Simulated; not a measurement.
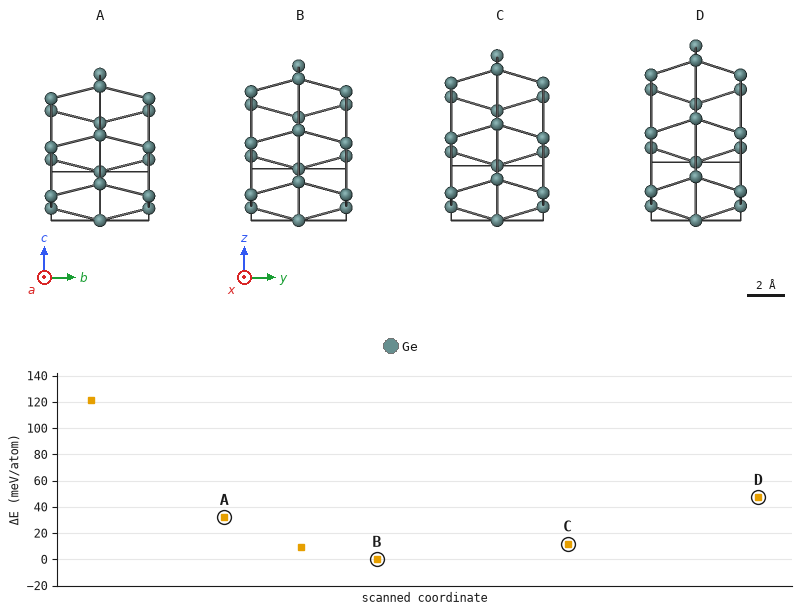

A scan of crystalline Ge (I4_1/amd) along one coordinate. x, y and z are the Cartesian axes of the input. The picture is a ball-and-stick view of the conventional cell (2 times the calculation's cell), repeated 2 × 1 × 3 with one cell outlined, seen along the a axis. Lengths and directions refer to the drawn axes.

Computed with an electronic-structure code, DFT r2SCAN, scalar-relativistic, plane waves, PAW. (plane-wave cutoff 500 eV; k-point mesh 22 × 22 × 22; occupations gaussian; smearing width 0.15 eV; no spin polarisation). Energies (free energies at the smearing named) are counted from the cell as listed in its source, which wasn't relaxed.

Which coordinate changes from frame to frame?

The ratio of the cell's length along z to its lengths across, counted as 1 for the reference, is changed at fixed volume (a c/a path), with the atoms kept at their fractional coordinates. In the frames the relative ratio is 0.92 (A), 1.00 (B), 1.10 (C), 1.20 (D). Of the computed points the lowest is at the relative ratio 1.00, 0.0 meV/atom. At the ends of the scan the energy is 121.1 meV/atom (0.85) and 47.2 meV/atom (1.20). The distortion keeps the space group I4_1/amd. At the relative ratio 1.20 the cell of the drawing goes a 5.149 → 4.845 Å, b 5.149 → 4.845 Å, c 2.795 → 3.156 Å.

Cost: 5 of the runs behind this (r2SCAN single point; inputs of 2 atoms) took 2.2 to 3.8 min of wall time each (median 3 min), on one thread of AMD EPYC (Zen 3). Launch command: `dft run input.yaml --threads 1 --pin off --max-ram 2560MiB --backend cpu --events-out ev --progress --plain --runs-dir out`. The hosts were shared, so the times are rough. The program was a development build.
